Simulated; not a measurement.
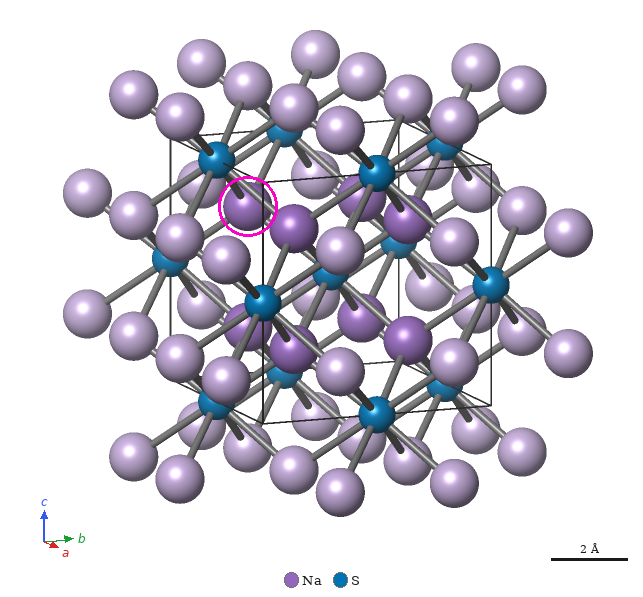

Ball-and-stick drawing of the structure, looking slightly off an axis. The drawn cell (a repeat of the simulation cell) is drawn as a box. Bonded atoms from the next cells complete the picture, in fainter colours.

Unit-cell dimensions: a = 6.526 Å, b = 6.526 Å, c = 6.526 Å, α = 90.00°, β = 90.00°, γ = 90.00°.

Counted as bonded: Na–S up to 3.48 Å (cut-off distances).

**What ratio of elements does the structure have?**

Na2S. The cell holds 8 Na, 4 S, counting shared atoms by their share.

**Which atom does the ring mark, and what are its neighbours?**

It is a sodium atom, bonded to four S in a tetrahedral arrangement at about 2.7 to 2.9 Å.

**What is the coordination of S?**

Each S has eight Na in a distorted cubic arrangement at about 2.7 to 2.9 Å.

**Describe the bonded network.**

The bonds build a three-dimensional framework.

The initial geometry was a structure as deposited in the Crystallography Open Database. The cell was then strained or its atoms displaced on purpose. It went into a calculation with the program.

Time and hardware: the PBEsol single point behind this (3 atoms in its input) took 10 s of wall time on one thread (processor not recorded). The program was a development build.
